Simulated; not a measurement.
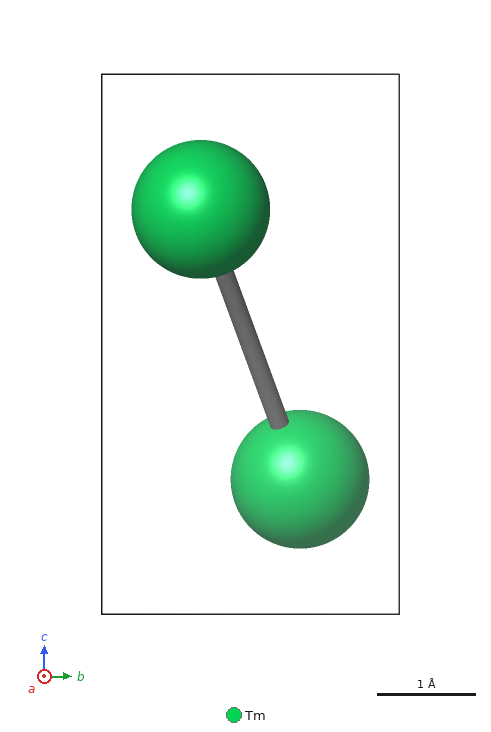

An orthographic ball-and-stick view of the structure, along the a axis. The frame is the conventional unit cell; atoms at its boundary are shown with their periodic copies.

Cell parameters: a = 3.537 Å, b = 3.537 Å, c = 5.555 Å, α = 90.00°, β = 90.00°, γ = 120.00°.

> How many atoms are there in one cell?

2 (thulium), counting shared atoms by their share.

> Describe the bonded network.

The bonds build a three-dimensional framework.

Its origin is a structure as deposited in the Crystallography Open Database. Earlier steps of the study may have refined or changed the cell and positions. It was set up as input for a calculation with the program.

Cost: the run behind this was stopped at its time limit after 60 min of wall time on 4 threads of Intel Xeon at 2.5 GHz (Skylake/Cascade Lake). Shared host; development build.
